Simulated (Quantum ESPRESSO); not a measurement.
**Geometry relaxation, with input and output: AlAs (part 1 of 3)**

System: AlAs (2 atoms in the cell).
Method: Kohn-Sham DFT of a periodic cell, PBEsol, spin-orbit coupling, PseudoDojo 0.4 FR PBEsol standard, no spin polarisation (Quantum ESPRESSO 7.5).

The structure derives from an entry of the Crystallography Open Database.

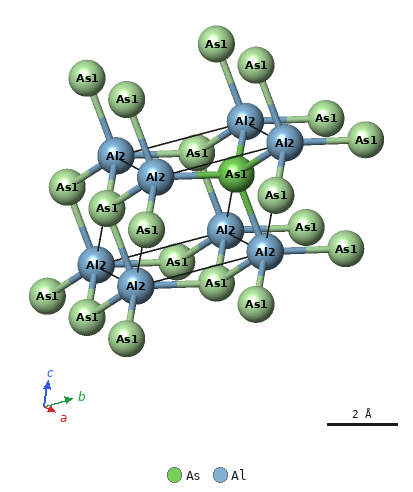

Figure 1. The input geometry (ball-and-stick view of the cell of the calculation, seen slightly off an axis; neighbours outside the cell are drawn fainter; atoms are numbered from 1 in the order of the input).

### Results in brief

| quantity | value |
| --- | --- |
| outcome | converged |
| space group (tolerance 0.01 Å) | P1 (1) → F-43m (216) |
| electrons treated | 18 |
| free energy | −2945.6160 eV |
| gap on the k-point mesh | 1.72 eV |
| final volume | 45.35 Å³ |
| largest force (length of the vector) at the end | 0.004 eV/Å |
| final cell | a = 4.003 Å, b = 4.003 Å, c = 4.003 Å, α = 60.00°, β = 60.00°, γ = 60.00° |
| hardware | 1 thread of Arm Neoverse V1, 24 GiB of memory available, shared host |
| wall time | 3.6 min |
| peak memory | 0.18 GiB |

### Remarks

Points of doubt noted for this run: coarse mesh. The k-point mesh is coarse for a cell of this size, so the results may not be converged.

### The input
```
&CONTROL
  calculation = 'relax'
  prefix = 'pwscf'
  outdir = './tmp'
  pseudo_dir = './pseudo'
  tprnfor = .true.
  disk_io = 'low'
  nstep = 40
  forc_conv_thr = 0.0004
  etot_conv_thr = 1d-05
/
&SYSTEM
  ibrav = 0
  A = 4.00279007
  nat = 2
  ntyp = 2
  ecutwfc = 84
  nbnd = 30
  occupations = 'fixed'
  noncolin = .true.
  lspinorb = .true.
/
&ELECTRONS
  conv_thr = 4d-10
  electron_maxstep = 120
  mixing_beta = 0.5
/
&IONS
  ion_dynamics = 'bfgs'
/
ATOMIC_SPECIES
As    74.9216 As.upf
Al    26.9815 Al.upf
CELL_PARAMETERS alat
   0.0000000000    0.7071067806    0.7071067806
   0.7071067806    0.0000000000    0.7071067806
   0.7071067806    0.7071067806    0.0000000000
ATOMIC_POSITIONS alat
As     1.0593357600    1.0537651728    1.0525991537
Al     0.0101887016   -0.0029125728    0.0007693322
K_POINTS automatic
3 3 3 0 0 0
```

Launch command:
```bash
OMP_NUM_THREADS=1 pw.x -in pw.in > pw.out
```

### What the program printed
```
This program is part of the open-source Quantum ESPRESSO suite
     for quantum simulation of materials; please cite
         "P. Giannozzi et al., J. Phys.:Condens. Matter 21 395502 (2009);
         "P. Giannozzi et al., J. Phys.:Condens. Matter 29 465901 (2017);
         "P. Giannozzi et al., J. Chem. Phys. 152 154105 (2020);
          URL
     in publications or presentations arising from this work. More details at

     G-vector sticks info
     --------------------
     sticks:   dense  smooth     PW     G-vecs:    dense   smooth      PW
     Sum        1333    1333    367                31879    31879    4693

     Using Slab Decomposition

     bravais-lattice index     =            0
     lattice parameter (alat)  =       7.5642  a.u.
     unit-cell volume          =     306.0343 (a.u.)^3
     number of atoms/cell      =            2
     number of atomic types    =            2
     number of electrons       =        18.00
     number of Kohn-Sham states=           30
     kinetic-energy cutoff     =      84.0000  Ry
     charge density cutoff     =     336.0000  Ry
     scf convergence threshold =      4.0E-10
     mixing beta               =       0.5000
     number of iterations used =            8  plain     mixing
     energy convergence thresh.=      1.0E-05
     force convergence thresh. =      4.0E-04
     Exchange-correlation= PBESOL
                           (   1   4  10   8   0   0   0)
     nstep                     =           40

     Non magnetic calculation with spin-orbit

     celldm(1)=   7.564177  celldm(2)=   0.000000  celldm(3)=   0.000000
     celldm(4)=   0.000000  celldm(5)=   0.000000  celldm(6)=   0.000000

     crystal axes: (cart. coord. in units of alat)
               a(1) = (   0.000000   0.707107   0.707107 )
               a(2) = (   0.707107   0.000000   0.707107 )
               a(3) = (   0.707107   0.707107   0.000000 )

     reciprocal axes: (cart. coord. in units 2 pi/alat)
               b(1) = ( -0.707107  0.707107  0.707107 )
               b(2) = (  0.707107 -0.707107  0.707107 )
               b(3) = (  0.707107  0.707107 -0.707107 )

     PseudoPot. # 1 for As read from file:
     As.upf
     Pseudo is Norm-conserving + core correction, Zval = 15.0
     Generated using ONCVPSP code by D. R. Hamann
     Using radial grid of 1358 points, 10 beta functions with:
                l(1) =   0
                l(2) =   0
                l(3) =   1
                l(4) =   1
                l(5) =   1
                l(6) =   1
                l(7) =   2
                l(8) =   2
                l(9) =   2
               l(10) =   2

     PseudoPot. # 2 for Al read from file:
     Al.upf
     Pseudo is Norm-conserving + core correction, Zval =  3.0
     Generated using ONCVPSP code by D. R. Hamann
     Using radial grid of 1876 points, 10 beta functions with:
                l(1) =   0
                l(2) =   0
                l(3) =   1
                l(4) =   1
                l(5) =   1
                l(6) =   1
                l(7) =   2
                l(8) =   2
                l(9) =   2
               l(10) =   2

     atomic species   valence    mass     pseudopotential
     As               15.00    74.92160     As( 1.00)
     Al                3.00    26.98150     Al( 1.00)

     No symmetry found

   Cartesian axes

     site n.     atom                  positions (alat units)
         1        As     tau(   1) = (   1.0593358   1.0537652   1.0525992  )
         2        Al     tau(   2) = (   0.0101887  -0.0029126   0.0007693  )

     number of k points=    14
                       cart. coord. in units 2pi/alat
        k(    1) = (   0.0000000   0.0000000   0.0000000), wk =   0.0370370
        k(    2) = (   0.2357023   0.2357023  -0.2357023), wk =   0.0740741
        k(    3) = (   0.4714045   0.0000000  -0.0000000), wk =   0.0740741
        k(    4) = (  -0.0000000  -0.4714045   0.4714045), wk =   0.0740741
        k(    5) = (  -0.2357023  -0.2357023  -0.2357023), wk =   0.0740741
        k(    6) = (  -0.2357023   0.2357023   0.2357023), wk =   0.0740741
        k(    7) = (   0.2357023  -0.2357023   0.2357023), wk =   0.0740741
        k(    8) = (   0.0000000   0.4714045  -0.0000000), wk =   0.0740741
        k(    9) = (  -0.0000000   0.0000000   0.4714045), wk =   0.0740741
        k(   10) = (   0.0000000   0.4714045   0.4714045), wk =   0.0740741
        k(   11) = (  -0.4714045   0.0000000  -0.4714045), wk =   0.0740741
        k(   12) = (   0.4714045   0.0000000  -0.4714045), wk =   0.0740741
        k(   13) = (   0.4714045   0.4714045  -0.0000000), wk =   0.0740741
        k(   14) = (  -0.4714045   0.4714045   0.0000000), wk =   0.0740741

     Dense  grid:    31879 G-vectors     FFT dimensions: (  45,  45,  45)

     Initial potential from superposition of free atoms

     starting charge      17.9974, renormalised to      18.0000
     Starting wfcs are   26 randomized atomic wfcs +    4 random wfcs

     Self-consistent Calculation

     iteration #  1     ecut=    84.00 Ry     beta= 0.50
     Davidson diagonalization with overlap
     ethr =  1.00E-02,  avg # of iterations =  5.6

     Threshold (ethr) on eigenvalues was too large:
     Diagonalizing with lowered threshold

     Davidson diagonalization with overlap
     ethr =  4.43E-04,  avg # of iterations =  1.7

     total energy              =    -216.49052684 Ry
     estimated scf accuracy    <       0.07969836 Ry

     iteration #  2     ecut=    84.00 Ry     beta= 0.50
     Davidson diagonalization with overlap
     ethr =  4.43E-04,  avg # of iterations =  2.9

     total energy              =    -216.49735406 Ry
     estimated scf accuracy    <       0.00803143 Ry

     iteration #  3     ecut=    84.00 Ry     beta= 0.50
     Davidson diagonalization with overlap
     ethr =  4.46E-05,  avg # of iterations =  5.5

     total energy              =    -216.49751142 Ry
     estimated scf accuracy    <       0.00096817 Ry

     iteration #  4     ecut=    84.00 Ry     beta= 0.50
     Davidson diagonalization with overlap
     ethr =  5.38E-06,  avg # of iterations =  5.1

     total energy              =    -216.49756730 Ry
     estimated scf accuracy    <       0.00002260 Ry

     iteration #  5     ecut=    84.00 Ry     beta= 0.50
     Davidson diagonalization with overlap
     ethr =  1.26E-07,  avg # of iterations =  2.0

     total energy              =    -216.49757134 Ry
     estimated scf accuracy    <       0.00000150 Ry

     iteration #  6     ecut=    84.00 Ry     beta= 0.50
     Davidson diagonalization with overlap
     ethr =  8.31E-09,  avg # of iterations =  2.0

     total energy              =    -216.49757161 Ry
     estimated scf accuracy    <       0.00000005 Ry

     iteration #  7     ecut=    84.00 Ry     beta= 0.50
     Davidson diagonalization with overlap
     ethr =  2.74E-10,  avg # of iterations =  3.0

     total energy              =    -216.49757164 Ry
     estimated scf accuracy    <       0.00000004 Ry

     iteration #  8     ecut=    84.00 Ry     beta= 0.50
     Davidson diagonalization with overlap
     ethr =  2.15E-10,  avg # of iterations =  1.0

     total energy              =    -216.49757164 Ry
     estimated scf accuracy    <          5.9E-09 Ry

     iteration #  9     ecut=    84.00 Ry     beta= 0.50
     Davidson diagonalization with overlap
     ethr =  3.29E-11,  avg # of iterations =  2.0

     total energy              =    -216.49757164 Ry
     estimated scf accuracy    <          8.8E-10 Ry

     iteration # 10     ecut=    84.00 Ry     beta= 0.50
     Davidson diagonalization with overlap
     ethr =  4.91E-12,  avg # of iterations =  1.7

     End of self-consistent calculation

          k = 0.0000 0.0000 0.0000 (  3943 PWs)   bands (ev):

   -28.2449 -28.2449 -28.2338 -28.2338 -27.5215 -27.5215 -27.5090 -27.5090
   -27.5054 -27.5054  -5.3798  -5.3798   6.2703   6.2703   6.5345   6.5345
     6.7456   6.7456   8.4422   8.4422  10.6278  10.6278  10.7177  10.7177
    10.7753  10.7753  15.1774  15.1775  15.4767  15.4767

          k = 0.2357 0.2357-0.2357 (  3960 PWs)   bands (ev):

   -28.2445 -28.2445 -28.2335 -28.2335 -27.5209 -27.5209 -27.5089 -27.5089
   -27.5049 -27.5049  -4.4153  -4.4151   1.9214   1.9230   5.7044   5.7062
     6.0122   6.0136   8.7781   8.7786  11.1327  11.1347  11.4381  11.4396
    13.8470  13.8488  15.3760  15.3798  15.5140  15.5169

          k = 0.4714 0.0000-0.0000 (  3992 PWs)   bands (ev):

   -28.2445 -28.2445 -28.2333 -28.2333 -27.5209 -27.5209 -27.5084 -27.5084
   -27.5050 -27.5050  -4.0778  -4.0777   2.1782   2.1799   4.5944   4.5960
     4.7868   4.7883   8.3336   8.3336   9.3852   9.3861  14.5475  14.5675
    14.6430  14.6505  15.4321  15.4523  17.4305  17.4308

          k =-0.0000-0.4714 0.4714 (  3977 PWs)   bands (ev):

   -28.2444 -28.2441 -28.2333 -28.2332 -27.5207 -27.5204 -27.5085 -27.5083
   -27.5050 -27.5049  -3.5033  -3.5018   1.3040   1.3747   2.8382   2.9366
     5.0333   5.0366   9.0379   9.0462  12.6301  12.6943  13.6336  13.6373
    14.0828  14.1104  14.2718  14.3293  15.3959  15.4024

          k =-0.2357-0.2357-0.2357 (  3960 PWs)   bands (ev):

   -28.2448 -28.2448 -28.2332 -28.2332 -27.5214 -27.5213 -27.5084 -27.5084
   -27.5050 -27.5050  -4.4395  -4.4394   2.0856   2.0863   5.6901   5.6912
     5.8925   5.8929   8.6976   8.6978  11.1447  11.1459  11.2629  11.2643
    13.8714  13.8719  15.5491  15.5548  15.6047  15.6091

          k =-0.2357 0.2357 0.2357 (  3960 PWs)   bands (ev):

   -28.2446 -28.2446 -28.2334 -28.2334 -27.5210 -27.5209 -27.5090 -27.5089
   -27.5048 -27.5048  -4.4196  -4.4194   1.9497   1.9512   5.6884   5.6898
     6.0060   6.0077   8.7630   8.7635  11.1143  11.1164  11.4285  11.4301
    13.8511  13.8528  15.3967  15.4005  15.5394  15.5409

          k = 0.2357-0.2357 0.2357 (  3960 PWs)   bands (ev):

   -28.2444 -28.2444 -28.2336 -28.2336 -27.5209 -27.5209 -27.5085 -27.5085
   -27.5054 -27.5053  -4.4075  -4.4074   1.8710   1.8721   5.7443   5.7454
     6.0113   6.0125   8.8071   8.8075  11.1883  11.1904  11.4325  11.4342
    13.8403  13.8418  15.3446  15.3483  15.4588  15.4636

          k = 0.0000 0.4714-0.0000 (  3992 PWs)   bands (ev):

   -28.2445 -28.2444 -28.2333 -28.2333 -27.5208 -27.5208 -27.5087 -27.5087
   -27.5048 -27.5048  -4.0773  -4.0771   2.1704   2.1730   4.6234   4.6261
     4.7669   4.7684   8.3393   8.3394   9.3753   9.3767  14.5403  14.5678
    14.6382  14.6448  15.4368  15.4670  17.4355  17.4359

          k =-0.0000 0.0000 0.4714 (  3992 PWs)   bands (ev):

   -28.2445 -28.2444 -28.2333 -28.2333 -27.5209 -27.5209 -27.5086 -27.5085
   -27.5049 -27.5049  -4.0776  -4.0774   2.1745   2.1767   4.6069   4.6096
     4.7780   4.7801   8.3362   8.3363   9.3806   9.3817  14.5424  14.5694
    14.6374  14.6513  15.4340  15.4594  17.4328  17.4332

          k = 0.0000 0.4714 0.4714 (  3977 PWs)   bands (ev):

   -28.2445 -28.2444 -28.2332 -28.2330 -27.5209 -27.5208 -27.5085 -27.5083
   -27.5048 -27.5046  -3.5348  -3.5337   1.4362   1.5062   2.8957   2.9930
     4.8742   4.8772   8.8633   8.8708  12.7828  12.8488  13.7984  13.8013
    13.9444  13.9617  14.3846  14.4289  15.3012  15.3073

          k =-0.4714 0.0000-0.4714 (  3977 PWs)   bands (ev):

   -28.2444 -28.2443 -28.2332 -28.2331 -27.5208 -27.5207 -27.5084 -27.5082
   -27.5049 -27.5048  -3.5242  -3.5229   1.3875   1.4572   2.8821   2.9791
     4.9268   4.9296   8.9230   8.9308  12.7170  12.7817  13.7422  13.7450
    13.9908  14.0093  14.3682  14.4150  15.3285  15.3346

          k = 0.4714 0.0000-0.4714 (  3977 PWs)   bands (ev):

   -28.2444 -28.2442 -28.2333 -28.2331 -27.5207 -27.5204 -27.5088 -27.5087
   -27.5047 -27.5045  -3.5134  -3.5120   1.3466   1.4174   2.8511   2.9495
     4.9895   4.9939   8.9736   8.9817  12.6867  12.7518  13.6949  13.6995
    14.0203  14.0415  14.3024  14.3516  15.3862  15.3934

          k = 0.4714 0.4714-0.0000 (  3977 PWs)   bands (ev):

   -28.2444 -28.2444 -28.2332 -28.2330 -27.5209 -27.5207 -27.5085 -27.5083
   -27.5048 -27.5046  -3.5310  -3.5298   1.4188   1.4887   2.8900   2.9873
     4.8940   4.8972   8.8836   8.8912  12.7603  12.8260  13.7788  13.7828
    13.9582  13.9760  14.3779  14.4228  15.3137  15.3200

          k =-0.4714 0.4714 0.0000 (  3977 PWs)   bands (ev):

   -28.2444 -28.2441 -28.2333 -28.2332 -27.5207 -27.5204 -27.5086 -27.5085
   -27.5049 -27.5048  -3.5069  -3.5054   1.3186   1.3892   2.8435   2.9418
     5.0176   5.0212   9.0154   9.0237  12.6481  12.7126  13.6549  13.6591
    14.0619  14.0867  14.2847  14.3388  15.3917  15.3984

     highest occupied, lowest unoccupied level (ev):     6.7456    8.3336

!    total energy              =    -216.49757164 Ry
     estimated scf accuracy    <          7.0E-11 Ry

     The total energy is the sum of the following terms:
     one-electron contribution =    -135.35632918 Ry
     hartree contribution      =      75.08877792 Ry
     xc contribution           =     -49.19890610 Ry
     ewald contribution        =    -107.03111429 Ry

     convergence has been achieved in  10 iterations

     Forces acting on atoms (cartesian axes, Ry/au):

     atom    1 type  1   force =     0.01633862    0.00415317    0.01223508
     atom    2 type  2   force =    -0.01633862   -0.00415317   -0.01223508

     Total force =     0.029458     Total SCF correction =     0.000001

     BFGS Geometry Optimization
     Energy error            =      8.7E-04 Ry
     Gradient error          =      1.6E-02 Ry/Bohr

     number of scf cycles    =   1
     number of bfgs steps    =   0

     energy             new  =    -216.4975716404 Ry

     new trust radius        =       0.0208301860 bohr
     new conv_thr            =       0.0000000004 Ry

ATOMIC_POSITIONS (alat)
As               1.0614957602        1.0543142300        1.0542166571
Al               0.0080287014       -0.0034616300       -0.0008481712

     NEW-OLD atomic charge density approx. for the potential

     Self-consistent Calculation

     iteration #  1     ecut=    84.00 Ry     beta= 0.50
     Davidson diagonalization with overlap
     ethr =  1.00E-06,  avg # of iterations =  5.1

     total energy              =    -216.49828458 Ry
     estimated scf accuracy    <       0.00001938 Ry

     iteration #  2     ecut=    84.00 Ry     beta= 0.50
     Davidson diagonalization with overlap
     ethr =  1.08E-07,  avg # of iterations =  1.9

     total energy              =    -216.49828587 Ry
     estimated scf accuracy    <       0.00000285 Ry

     iteration #  3     ecut=    84.00 Ry     beta= 0.50
     Davidson diagonalization with overlap
     ethr =  1.58E-08,  avg # of iterations =  1.6

     total energy              =    -216.49828607 Ry
     estimated scf accuracy    <       0.00000014 Ry

     iteration #  4     ecut=    84.00 Ry     beta= 0.50
     Davidson diagonalization with overlap
     ethr =  8.00E-10,  avg # of iterations =  3.4

     total energy              =    -216.49828609 Ry
     estimated scf accuracy    <          9.6E-09 Ry

     iteration #  5     ecut=    84.00 Ry     beta= 0.50
     Davidson diagonalization with overlap
     ethr =  5.34E-11,  avg # of iterations =  3.0

     End of self-consistent calculation

          k = 0.0000 0.0000 0.0000 (  3943 PWs)   bands (ev):
```
